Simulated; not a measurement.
KMnF₃

```
CELL_PARAMETERS angstrom
4.18930 0.00000 0.00000
0.00000 4.18930 0.00000
0.00000 0.00000 4.18930
ATOMIC_POSITIONS crystal
Mn 0.00000 0.00000 0.00000
K 0.50000 0.50000 0.50000
F 0.00000 0.00000 0.50000
F 0.00000 0.50000 0.00000
F 0.50000 0.00000 0.00000
```

Space group Pm-3m; spin-polarised.

Theory: Kohn-Sham DFT of a periodic cell, PBEsol, built-in PAW.

What can the converged valence pseudo-density, electron localisation function and spin density tell about the bonding?

Answer. Mn–F (2.09 Å): the density is about 0.42 e/Å³ at the midpoint; the ELF peaks at about 0.80 in the valence shell of F, 0.6 Å from its nucleus, and is about 0.10 at the midpoint: no localised pair shows between them.
K–F (2.96 Å): ρ is about 0.06 e/Å³ halfway; the ELF is about 0 at the midpoint: a largely ionic contact.
The largest spin moments sit on Mn: +4.1 μB in one cell of 5 atoms, with smaller moments on other sites: F (up to +0.08 μB): parallel main moments, as the calculation's own cell holds one site of this kind. The cell of the calculation (5 atoms) carries 5.0 μB of net spin moment.

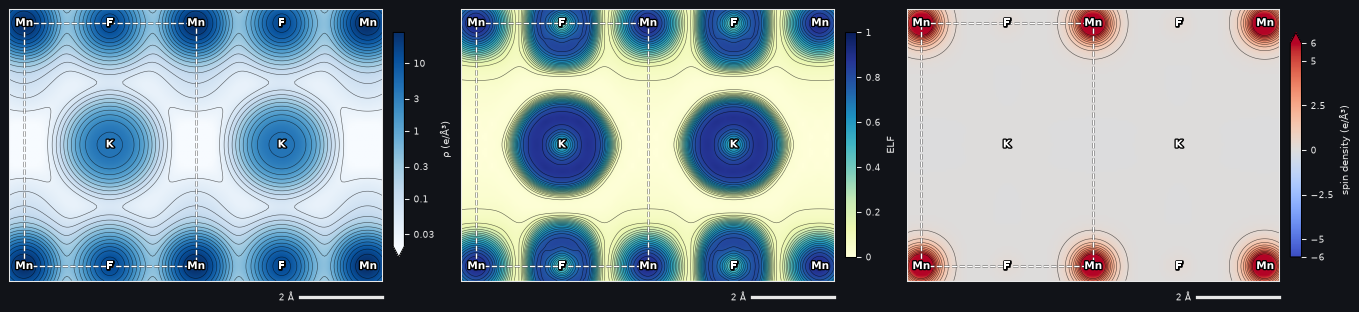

Computed valence pseudo-density, electron localisation function and spin density on the (101) plane of the conventional cell, in this order. 

A run of the PBEsol single point behind this (5 atoms in its input) needed 11 s of wall time on one thread of Intel Xeon at 2.3 GHz, with a peak memory of 0.45 GiB. Command: `dft run input.yaml --threads 1 --pin off --max-ram 3584MiB --backend cpu --events-out ev --progress --plain --runs-dir out`. The host was shared, and the program was a development build.
